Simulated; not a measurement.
Take the following structure.

```yaml
crystal:
  lattice:
    - [5.40010, 0.00000, 0.00000]
    - [0.00000, 5.40010, 0.00000]
    - [0.00000, 0.00000, 11.66610]
  atoms:
    - { symbol: La, position: [0.50000, 0.50000, 0.00000] }
    - { symbol: La, position: [0.50000, 0.00000, 0.25000] }
    - { symbol: Nb, position: [0.00000, 0.00000, 0.00000] }
    - { symbol: Nb, position: [0.00000, 0.50000, 0.25000] }
    - { symbol: O, position: [0.24410, 0.15990, 0.08500] }
    - { symbol: O, position: [0.84010, 0.74410, 0.33500] }
    - { symbol: O, position: [0.75590, 0.84010, 0.08500] }
    - { symbol: O, position: [0.15990, 0.25590, 0.33500] }
    - { symbol: O, position: [0.75590, 0.34010, 0.16500] }
    - { symbol: O, position: [0.65990, 0.25590, 0.41500] }
    - { symbol: O, position: [0.24410, 0.65990, 0.16500] }
    - { symbol: O, position: [0.34010, 0.74410, 0.41500] }
    - { symbol: La, position: [0.00000, 0.00000, 0.50000] }
    - { symbol: La, position: [0.00000, 0.50000, 0.75000] }
    - { symbol: Nb, position: [0.50000, 0.50000, 0.50000] }
    - { symbol: Nb, position: [0.50000, 0.00000, 0.75000] }
    - { symbol: O, position: [0.74410, 0.65990, 0.58500] }
    - { symbol: O, position: [0.34010, 0.24410, 0.83500] }
    - { symbol: O, position: [0.25590, 0.34010, 0.58500] }
    - { symbol: O, position: [0.65990, 0.75590, 0.83500] }
    - { symbol: O, position: [0.25590, 0.84010, 0.66500] }
    - { symbol: O, position: [0.15990, 0.75590, 0.91500] }
    - { symbol: O, position: [0.74410, 0.15990, 0.66500] }
    - { symbol: O, position: [0.84010, 0.24410, 0.91500] }
```

Question: Give a crystallographic description of this input.

Answer: The structure is one of LaNbO₄. The atoms follow space group I4_1/a (No. 88); the Bravais lattice is body-centred tetragonal. The cell has 24 atoms, namely 4 La, 4 Nb, 16 O. The polyhedra are NbO4 tetrahedra; they share no atoms with one another. The neighbours of La are eight O at 2.50 to 2.52 Å. Nb is linked to four O in a distorted tetrahedral arrangement at 1.86 Å. Each O has two La and one Nb (2.50 to 2.52 Å to La, 1.86 Å to Nb). The bonds build a three-dimensional framework.

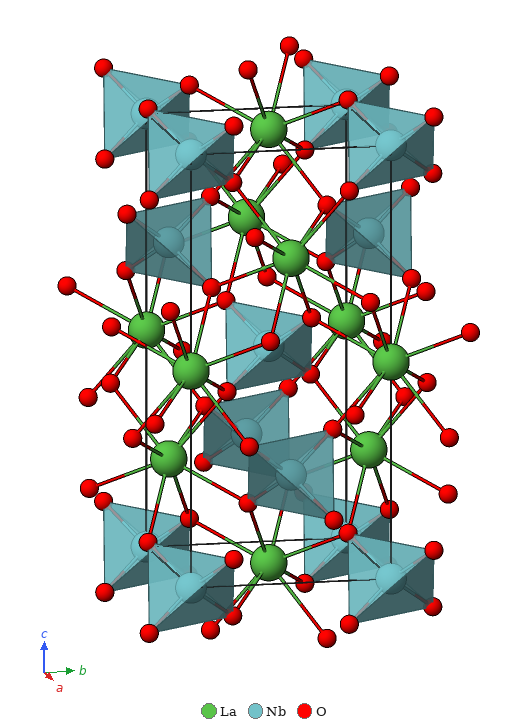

Crystal structure, polyhedral style, seen slightly off an axis. The parallelepiped is the conventional unit cell. A few atoms beyond the faces are included. Colours: lanthanum green, niobium teal, oxygen red.

Starting structure: a structure as deposited in the Crystallography Open Database. Earlier steps of the study may have refined or changed the cell and positions. It was the input of a calculation with the program.

Run time: the run behind this (12 atoms in its input) took 9 s of wall time on one thread of AMD EPYC 9R45 (Zen 5). The command was `dft run input.yaml --threads 1 --pin off --max-ram 2560MiB --backend cpu --events-out ev --progress --plain --runs-dir out`. The host was shared, and the program was a development build.
